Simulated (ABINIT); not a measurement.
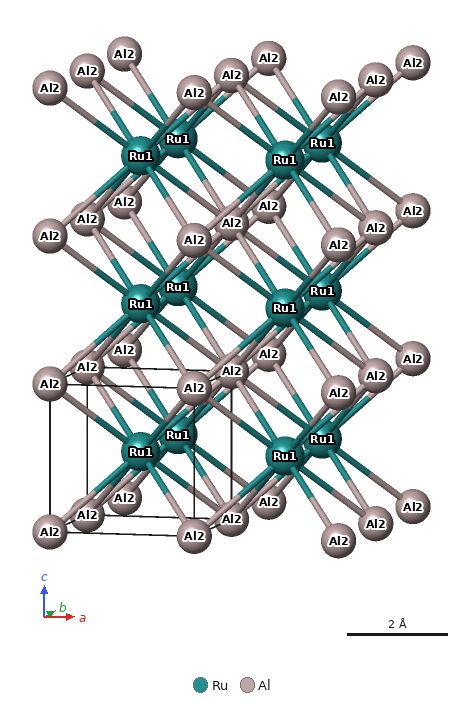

**Figure 1.** The structure as given in the input (ball-and-stick view of the cell of the calculation, repeated 2 × 2 × 3, seen slightly off an axis; atoms are numbered from 1 in the order of the input). An atom can appear more than once, as a periodic image.

## AlRu: geometry relaxation (part 1 of 2)

System: AlRu (2 atoms in the cell).
Method: Kohn-Sham DFT of a periodic cell, LDA-Teter, JTH PAW LDA v2.0, no spin polarisation (ABINIT 10.8.3).

The structure derives from an entry of the Crystallography Open Database.

### What the program printed
```
.Version 10.8.3 of ABINIT
 Symmetries : space group Pm -3 m (#221); Bravais cP (primitive cubic)
================================================================================
 Values of the parameters that define the memory need of the present run
     intxc =       0    ionmov =       2      iscf =      17    lmnmax =      18
     lnmax =       6     mgfft =      24  mpssoang =       3    mqgrid =    3001
     natom =       2  nloc_mem =       2    nspden =       1   nspinor =       1
    nsppol =       1      nsym =      48    n1xccc =       1    ntypat =       2
    occopt =       3   xclevel =       1
       mpw =         642          nfft =       13824          nkpt =          20
 PAW method is used; the additional fine FFT grid is defined by:
   mgfftf=        32    nfftf =     32768
================================================================================
================================================================================

--------------------------------------------------------------------------------
------------- Echo of variables that govern the present computation ------------
--------------------------------------------------------------------------------
 -outvars: echo values of preprocessed input variables --------
            acell      1.8897261259E+00  1.8897261259E+00  1.8897261259E+00 Bohr
              amu      1.01070000E+02  2.69815390E+01
          chkprim           0
      chksymtnons           0
          dilatmx      1.08000000E+00
             ecut      1.50000000E+01 Hartree
           ecutsm      5.00000000E-01 Hartree
           ionmov           2
         kptrlatt        7    0    0      0    7    0      0    0    7
          kptrlen      3.95731327E+01
            natom           2
            nband          14
            ngfft          24      24      24
          ngfftdg          32      32      32
             nkpt          20
            nstep          80
             nsym          48
            ntime          50
           ntypat           2
           occopt           3
          optcell           2
        pawecutdg      3.00000000E+01 Hartree
           prtden           0
        prtebands           0
           prteig           0
            prtwf           0
            rprim      2.9916000000E+00  0.0000000000E+00  0.0000000000E+00
                       0.0000000000E+00  2.9916000000E+00  0.0000000000E+00
                       0.0000000000E+00  0.0000000000E+00  2.9916000000E+00
          spgroup         221
           tolmxf      2.00000000E-05
           tolsym      1.00000000E-06
           tolvrs      1.00000000E-10
           tsmear      1.83746611E-03 Hartree
            typat      1  2
           useylm           1
           xangst      1.4958000000E+00  1.4958000000E+00  1.4958000000E+00
                       0.0000000000E+00  0.0000000000E+00  0.0000000000E+00
            xcart      2.8266523391E+00  2.8266523391E+00  2.8266523391E+00
                       0.0000000000E+00  0.0000000000E+00  0.0000000000E+00
             xred      5.0000000000E-01  5.0000000000E-01  5.0000000000E-01
                       0.0000000000E+00  0.0000000000E+00  0.0000000000E+00
            znucl       44.00000   13.00000

================================================================================

 chkinp: Checking input parameters for consistency.

================================================================================
== DATASET  1 ==================================================================

--- !DatasetInfo
iteration_state: {dtset: 1, }
dimensions: {natom: 2, nkpt: 20, mband: 14, nsppol: 1, nspinor: 1, nspden: 1, mpw: 642, }
cutoff_energies: {ecut:  15.0, pawecutdg:  30.0, }
electrons: {nelect:   1.90000000E+01, charge:   0.00000000E+00, occopt:   3.00000000E+00, tsmear:   1.83746611E-03, }
meta: {optdriver: 0, ionmov: 2, optcell: 2, iscf: 17, paral_kgb: 0, }
...

 Exchange-correlation functional for the present dataset will be:
  LDA: new Teter (4/93) with spin-polarized option - ixc=1
  S. Goedecker, M. Teter, J. Huetter, PRB 54, 1703 (1996)

 Real(R)+Recip(G) space primitive vectors, cartesian coordinates (Bohr,Bohr^-1):
 R(1)=  5.6533047  0.0000000  0.0000000  G(1)=  0.1768877  0.0000000  0.0000000
 R(2)=  0.0000000  5.6533047  0.0000000  G(2)=  0.0000000  0.1768877  0.0000000
 R(3)=  0.0000000  0.0000000  5.6533047  G(3)=  0.0000000  0.0000000  0.1768877
 Unit cell volume ucvol=  1.8067879E+02 bohr^3
 Angles (23,13,12)=  9.00000000E+01  9.00000000E+01  9.00000000E+01 degrees

 Coarse grid specifications (used for wave-functions):

 getcut: wavevector=  0.0000  0.0000  0.0000  ngfft=  24  24  24
         ecut(hartree)=     17.496   => boxcut(ratio)=   2.25463

 getcut : COMMENT -
  Note that boxcut > 2.2 ; recall that boxcut=Gcut(box)/Gcut(sphere) = 2
  is sufficient for exact treatment of convolution.
  Such a large boxcut is a waste : you could raise ecut
  e.g. ecut=   22.234505 Hartrees makes boxcut=2

 Fine grid specifications (used for densities):

 getcut: wavevector=  0.0000  0.0000  0.0000  ngfft=  32  32  32
         ecut(hartree)=     34.992   => boxcut(ratio)=   2.12568

--- Pseudopotential description ------------------------------------------------
- pspini: atom type   1  psp file is ./Ru.LDA_PW-JTH.xml
 Pseudopotential format is: paw10
 basis_size (lnmax)=  6 (lmn_size= 18), orbitals=   0   0   1   1   2   2
 Spheres core radius: rc_sph= 2.21046734
 Shapefunction is SIN type: shapef(r)=[sin(pi*r/rshp)/(pi*r/rshp)]**2
 Radius for shape functions =  2.00219127
 Compensation charge density is not taken into account in XC energy/potential

- pspini: atom type   2  psp file is ./Al.LDA_PW-JTH.xml
 Pseudopotential format is: paw10
 basis_size (lnmax)=  4 (lmn_size=  8), orbitals=   0   0   1   1
 Spheres core radius: rc_sph= 1.90363307
 Shapefunction is SIN type: shapef(r)=[sin(pi*r/rshp)/(pi*r/rshp)]**2
 Radius for shape functions =  1.60786206
 Compensation charge density is not taken into account in XC energy/potential

   5.10628826E+02                                ecore*ucvol(ha*bohr**3)
--------------------------------------------------------------------------------

================================================================================

=== [ionmov= 2] Broyden-Fletcher-Goldfarb-Shanno method (forces)
================================================================================

--- Iteration: ( 1/50) Internal Cycle: (1/1)
--------------------------------------------------------------------------------

---SELF-CONSISTENT-FIELD CONVERGENCE--------------------------------------------

--- !BeginCycle
iteration_state: {dtset: 1, itime: 1, icycle: 1, }
solver: {iscf: 17, nstep: 80, nline: 4, wfoptalg: 10, }
tolerances: {tolvrs: 1.00E-10, }
...

     iter   Etot(hartree)      deltaE(h)  residm     nres2
 ETOT  1  -97.476239501153    -9.748E+01 1.281E+00 5.782E+00
 ETOT  2  -98.121068495084    -6.448E-01 8.333E-02 1.989E+00
 ETOT  3  -98.111741934995     9.327E-03 1.976E-02 3.571E-01
 ETOT  4  -98.110842262222     8.997E-04 8.067E-03 2.847E-02
 ETOT  5  -98.110672723274     1.695E-04 1.319E-03 1.641E-03
 ETOT  6  -98.110665884279     6.839E-06 5.824E-04 1.805E-04
 ETOT  7  -98.110665503853     3.804E-07 7.495E-04 3.564E-06
 ETOT  8  -98.110665504679    -8.265E-10 4.677E-04 4.331E-07
 ETOT  9  -98.110665503410     1.269E-09 5.101E-04 7.451E-09
 ETOT 10  -98.110665503454    -4.437E-11 3.799E-04 1.692E-09
 ETOT 11  -98.110665503448     6.466E-12 3.762E-04 3.814E-11

 At SCF step   11       nres2   =  3.81E-11 < tolvrs=  1.00E-10 =>converged.

 Cartesian components of stress tensor (hartree/bohr^3)
  sigma(1 1)=  2.66971873E-04  sigma(3 2)=  0.00000000E+00
  sigma(2 2)=  2.66971873E-04  sigma(3 1)=  0.00000000E+00
  sigma(3 3)=  2.66971873E-04  sigma(2 1)=  0.00000000E+00

--- !ResultsGS
iteration_state: {dtset: 1, itime: 1, icycle: 1, }
comment   : Summary of ground state results
lattice_vectors:
- [  5.6533047,   0.0000000,   0.0000000, ]
- [  0.0000000,   5.6533047,   0.0000000, ]
- [  0.0000000,   0.0000000,   5.6533047, ]
lattice_lengths: [   5.65330,    5.65330,    5.65330, ]
lattice_angles: [ 90.000,  90.000,  90.000, ] # degrees, (23, 13, 12)
lattice_volume:   1.8067879E+02
convergence: {deltae:  6.466E-12, res2:  3.814E-11, residm:  3.762E-04, diffor: null, }
etotal    :  -9.81106655E+01
entropy   :   0.00000000E+00
fermie    :   4.42946344E-01
cartesian_stress_tensor: # hartree/bohr^3
- [  2.66971873E-04,   0.00000000E+00,   0.00000000E+00, ]
- [  0.00000000E+00,   2.66971873E-04,   0.00000000E+00, ]
- [  0.00000000E+00,   0.00000000E+00,   2.66971873E-04, ]
pressure_GPa:  -7.8546E+00
xred      :
- [  5.0000E-01,   5.0000E-01,   5.0000E-01, Ru]
- [  0.0000E+00,   0.0000E+00,   0.0000E+00, Al]
cartesian_forces: # hartree/bohr
- [ -0.00000000E+00,  -0.00000000E+00,  -0.00000000E+00, ]
- [ -0.00000000E+00,  -0.00000000E+00,  -0.00000000E+00, ]
force_length_stats: {min:   0.00000000E+00, max:   0.00000000E+00, mean:   0.00000000E+00, }
...

 Integrated electronic density in atomic spheres:
 ------------------------------------------------
 Atom  Sphere_radius  Integrated_density
    1        2.21047         13.82042858
    2        1.90363          0.83771261

---OUTPUT-----------------------------------------------------------------------

 Cartesian coordinates (xcart) [bohr]
  2.82665233913286E+00  2.82665233913286E+00  2.82665233913286E+00
  0.00000000000000E+00  0.00000000000000E+00  0.00000000000000E+00
 Reduced coordinates (xred)
  5.00000000000000E-01  5.00000000000000E-01  5.00000000000000E-01
  0.00000000000000E+00  0.00000000000000E+00  0.00000000000000E+00
 Cartesian forces (fcart) [Ha/bohr]; max,rms= 0.00000E+00 0.00000E+00 (free atoms)
 -0.00000000000000E+00 -0.00000000000000E+00 -0.00000000000000E+00
 -0.00000000000000E+00 -0.00000000000000E+00 -0.00000000000000E+00
 Gradient of E wrt nuclear positions in reduced coordinates (gred)
  0.00000000000000E+00  0.00000000000000E+00  0.00000000000000E+00
  0.00000000000000E+00  0.00000000000000E+00  0.00000000000000E+00
 Scale of Primitive Cell (acell) [bohr]
  1.88972612590778E+00  1.88972612590778E+00  1.88972612590778E+00
 Real space primitive translations (rprimd) [bohr]
  5.65330467826572E+00  0.00000000000000E+00  0.00000000000000E+00
  0.00000000000000E+00  5.65330467826572E+00  0.00000000000000E+00
  0.00000000000000E+00  0.00000000000000E+00  5.65330467826572E+00
 Unitary Cell Volume (ucvol) [Bohr^3]=  1.80678790921131E+02
 Angles (23,13,12)= [degrees]
  9.00000000000000E+01  9.00000000000000E+01  9.00000000000000E+01
 Lengths [Bohr]
  5.65330467826572E+00  5.65330467826572E+00  5.65330467826572E+00
 Stress tensor in cartesian coordinates (strten) [Ha/bohr^3]
  2.66971873057111E-04  0.00000000000000E+00  0.00000000000000E+00
  0.00000000000000E+00  2.66971873057121E-04  0.00000000000000E+00
  0.00000000000000E+00  0.00000000000000E+00  2.66971873057128E-04
 Total energy (etotal) [Ha]= -9.81106655034480E+01

--- Iteration: ( 2/50) Internal Cycle: (1/1)
--------------------------------------------------------------------------------

---SELF-CONSISTENT-FIELD CONVERGENCE--------------------------------------------

--- !BeginCycle
iteration_state: {dtset: 1, itime: 2, icycle: 1, }
solver: {iscf: 17, nstep: 80, nline: 4, wfoptalg: 10, }
tolerances: {tolvrs: 1.00E-10, }
...

     iter   Etot(hartree)      deltaE(h)  residm     nres2
 ETOT  1  -98.129441253494    -9.813E+01 4.448E+01 4.277E+00
 ETOT  2  -98.127778240091     1.663E-03 6.621E-01 4.213E+00
 ETOT  3  -98.110959678614     1.682E-02 7.020E-02 9.721E-03
 ETOT  4  -98.111491441514    -5.318E-04 1.812E-03 8.679E-03
 ETOT  5  -98.111461197525     3.024E-05 4.826E-04 2.660E-04
 ETOT  6  -98.111461583622    -3.861E-07 2.343E-04 1.446E-05
 ETOT  7  -98.111461622095    -3.847E-08 1.702E-04 6.233E-06
 ETOT  8  -98.111461597320     2.477E-08 9.377E-05 3.319E-08
 ETOT  9  -98.111461598049    -7.290E-10 1.251E-04 4.444E-09
 ETOT 10  -98.111461598038     1.161E-11 1.301E-04 4.825E-10
 ETOT 11  -98.111461598037     1.094E-12 1.779E-04 8.645E-13

 At SCF step   11       nres2   =  8.65E-13 < tolvrs=  1.00E-10 =>converged.

 Cartesian components of stress tensor (hartree/bohr^3)
  sigma(1 1)=  9.82310618E-05  sigma(3 2)=  0.00000000E+00
  sigma(2 2)=  9.82310618E-05  sigma(3 1)=  0.00000000E+00
  sigma(3 3)=  9.82310618E-05  sigma(2 1)=  0.00000000E+00

--- !ResultsGS
iteration_state: {dtset: 1, itime: 2, icycle: 1, }
comment   : Summary of ground state results
lattice_vectors:
- [  5.6080265,   0.0000000,   0.0000000, ]
- [  0.0000000,   5.6080265,   0.0000000, ]
- [  0.0000000,   0.0000000,   5.6080265, ]
lattice_lengths: [   5.60803,    5.60803,    5.60803, ]
lattice_angles: [ 90.000,  90.000,  90.000, ] # degrees, (23, 13, 12)
lattice_volume:   1.7637221E+02
convergence: {deltae:  1.094E-12, res2:  8.645E-13, residm:  1.779E-04, diffor: null, }
etotal    :  -9.81114616E+01
entropy   :   0.00000000E+00
fermie    :   4.57028605E-01
cartesian_stress_tensor: # hartree/bohr^3
- [  9.82310618E-05,   0.00000000E+00,   0.00000000E+00, ]
- [  0.00000000E+00,   9.82310618E-05,   0.00000000E+00, ]
- [  0.00000000E+00,   0.00000000E+00,   9.82310618E-05, ]
pressure_GPa:  -2.8901E+00
xred      :
- [  5.0000E-01,   5.0000E-01,   5.0000E-01, Ru]
- [  0.0000E+00,   0.0000E+00,   0.0000E+00, Al]
cartesian_forces: # hartree/bohr
- [ -0.00000000E+00,  -0.00000000E+00,  -0.00000000E+00, ]
- [ -0.00000000E+00,  -0.00000000E+00,  -0.00000000E+00, ]
force_length_stats: {min:   0.00000000E+00, max:   0.00000000E+00, mean:   0.00000000E+00, }
...

 Integrated electronic density in atomic spheres:
 ------------------------------------------------
 Atom  Sphere_radius  Integrated_density
    1        2.21047         13.83672837
    2        1.90363          0.85508396

---OUTPUT-----------------------------------------------------------------------
```

Command: `abinit run.abi > log 2>&1`.
